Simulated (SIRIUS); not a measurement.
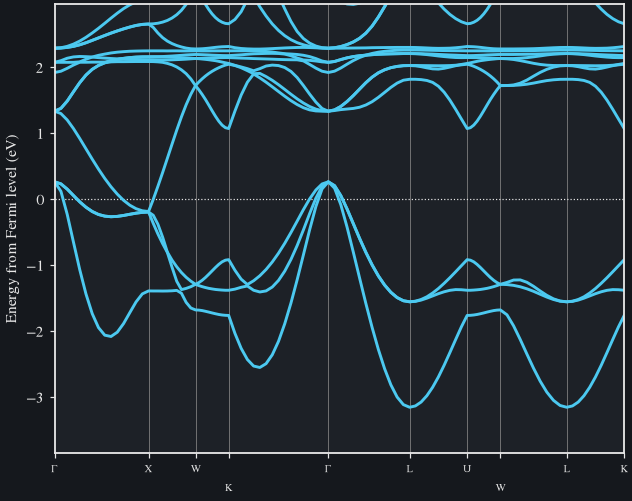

Band structure. Energies are counted from the Fermi level. The path runs straight from each named point to the next.

Q: Which Bravais lattice do the labels of the path belong to?

A: A face-centred cubic lattice: the path Γ–X–W–K–Γ–L–U–W–L–K runs through the special points of its Brillouin zone.

System: rocksalt LaSb, space group Fm-3m, 2 atoms in the primitive cell.

```cif
data_structure
_symmetry_space_group_name_H-M 'P 1'
_symmetry_Int_Tables_number 1
_cell_length_a 4.5891
_cell_length_b 4.5891
_cell_length_c 4.5891
_cell_angle_alpha 60.000
_cell_angle_beta 60.000
_cell_angle_gamma 60.000
_cell_volume 68.34
loop_
_atom_site_label
_atom_site_type_symbol
_atom_site_fract_x
_atom_site_fract_y
_atom_site_fract_z
_atom_site_occupancy
La1 La 0.00000 0.00000 0.00000 1
Sb1 Sb 0.50000 0.50000 0.50000 1
```

Method: LDA, all-electron FP-LAPW, no spin polarisation, no spin-orbit coupling, 7×7×7 k mesh, Fermi-Dirac smearing of 0.05 eV (SIRIUS 7.12.0).

Q: Does this material conduct, going by its bands?

A: A metal: 4 bands cross the Fermi level along this path.

Spin-orbit coupling is left out, which matters for La and Sb. Bands are joined in order of energy, so crossings between the computed points show as kinks or gaps.

Cost: a run of the LDA band structure behind this (2 atoms in its input) took 2 min of wall time on one thread of Arm Neoverse V1. The host was shared with other jobs, which can slow a run.
